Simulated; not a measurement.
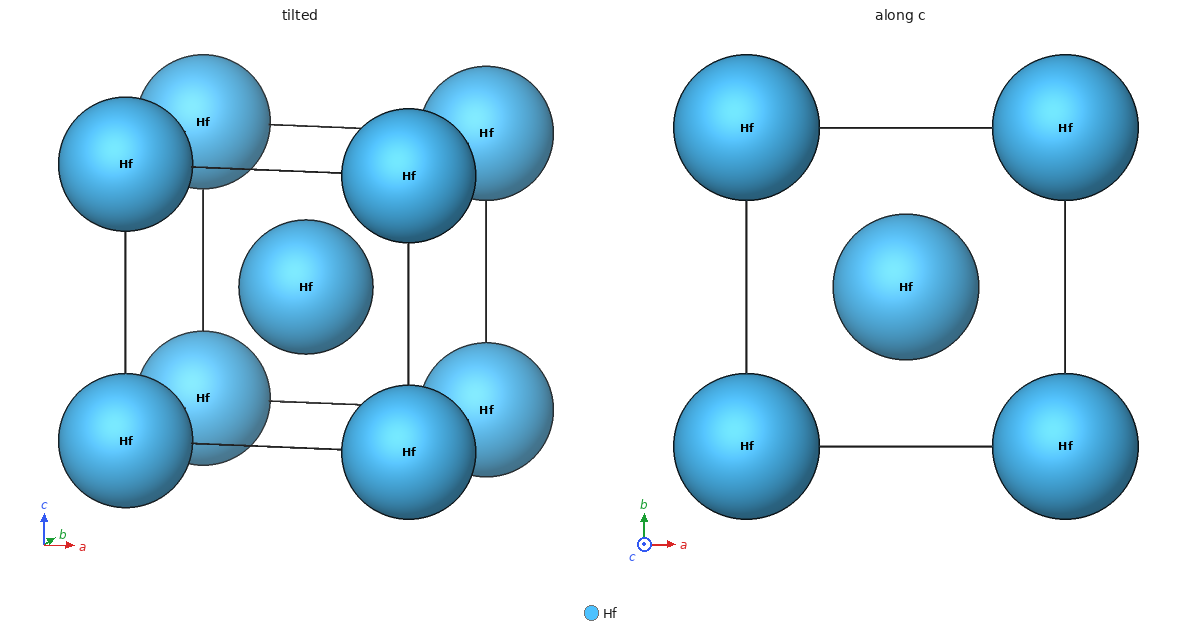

We look at a spheres-only model of the crystal slightly off an axis and along the c axis. The parallelepiped is the conventional unit cell.

Hf, space group I4/mmm (No. 139), a = 3.79 Å, b = 3.79 Å, c = 3.61 Å, α = 90.00°, β = 90.00°, γ = 90.00°.

The numbers come from DFT r2SCAN, scalar-relativistic, plane waves, PAW, using E_cut = 500 eV, k-points about 0.13 Å⁻¹ apart, Gaussian smearing of 0.15 eV, no spin polarisation.

### Does it come out as a metal, or with a gap?

No gap: in this calculation bands cross the Fermi level.

### Which way would the volume go on relaxing?

The computed pressure is -12.3 GPa (stretched: it would shrink). The stress isn't hydrostatic: its largest component is 14.2 GPa in size.

The structure comes from a structure as deposited in the Crystallography Open Database. The cell was then strained or its atoms displaced on purpose. It was run through an electronic-structure code as a DFT input.

At this level of theory the run's own cell isn't at rest (stretched, at -12 GPa), so its distances can differ from those at equilibrium, the more so the softer the solid.

Cost: the r2SCAN single point behind this took 30 s of wall time on one thread of Arm Neoverse V1, with a peak memory of 0.53 GiB. Command: `dft run input.yaml --threads 1 --pin off --max-ram 2560MiB --backend cpu --events-out ev --progress --plain --runs-dir out`. The host was shared, so the time is rough. The program was a development build.
